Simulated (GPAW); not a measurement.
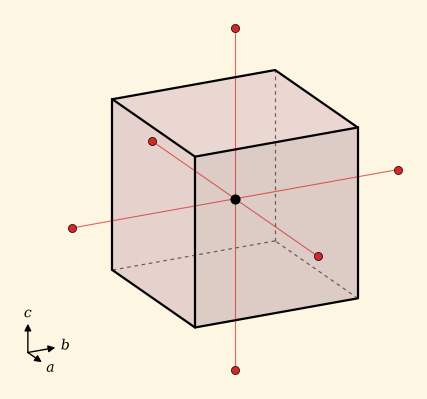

The Wigner–Seitz cell of the crystal's lattice, with lines to the lattice points that define its faces. Crystal: Ni3Ge, a cell listed in the Materials Project, as set up for an electronic-structure calculation. Geometry calculated from the standardised cell; symmetry tolerance 0.002 Å.

a = 3.530 Å, b = 3.530 Å, c = 3.530 Å, α = 90.00°, β = 90.00°, γ = 90.00°; space group Pm-3m, No. 221.

> Describe the polyhedron.

A parallelepiped: 6 faces (6 with 4 edges), 12 edges, 8 vertices. Its volume is that of the primitive cell, 44.0 Å³.

> Which lattice vectors do the faces bisect?

```csv
example,length (Å),faces,edges of each,area (Å²)
a,3.53,6,4,12.5
```

Timing: the PBE single point behind this (4 atoms in its input) took 85 s (wall time) on one thread of Arm Neoverse V1. The host was shared with other jobs.
